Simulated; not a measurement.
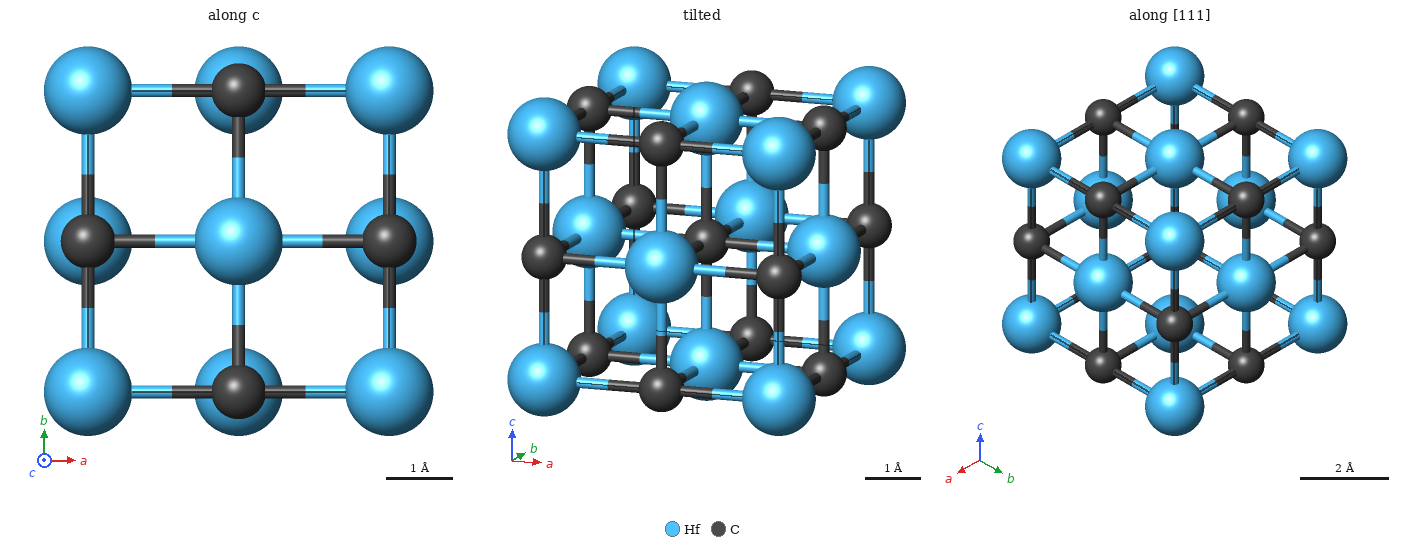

Ball-and-stick representation of a periodic structure, projected along the c axis, slightly off an axis and along [111]. Atoms at the boundary of the conventional unit cell (the box) are drawn once for each face, edge or corner they touch.

Cell dimensions are a = 4.605 Å, b = 4.605 Å, c = 4.605 Å, α = 90.00°, β = 90.00°, γ = 90.00°.

> What is the formula unit?

HfC. The cell holds 4 Hf, 4 C, counting shared atoms by their share.

> To which lattice type does it belong?

Face-centred cubic.

> Determine the space group.

Fm-3m (No. 225), with Hf on 4a and C on 4b.

> Which known structure type is this?

Rock salt (NaCl type).

> Describe the environment of the C atoms.

Each C has six Hf in an octahedral arrangement at about 2.3 Å.

> Is the bonded network molecular, chain-like, layered or three-dimensional?

The bonds build a three-dimensional framework.

The initial geometry was a structure listed in the Materials Project, with elements exchanged, so it need not be a known form of the compound. The geometry comes from a coarse first relaxation with the program, DFT PBEsol, scalar-relativistic, plane waves, PAW.

Time and hardware: the PBEsol cell relaxation behind this (2 atoms in its input) took 3.2 s (wall time) on one thread of Intel Xeon 6975P-C (Granite Rapids), with a peak memory of 0.35 GiB. Command: `dft run input.yaml --threads 1 --pin off --max-ram 2560MiB --backend cpu --events-out ev --progress --plain --runs-dir out`. The host was shared with other jobs. The program was a development build.
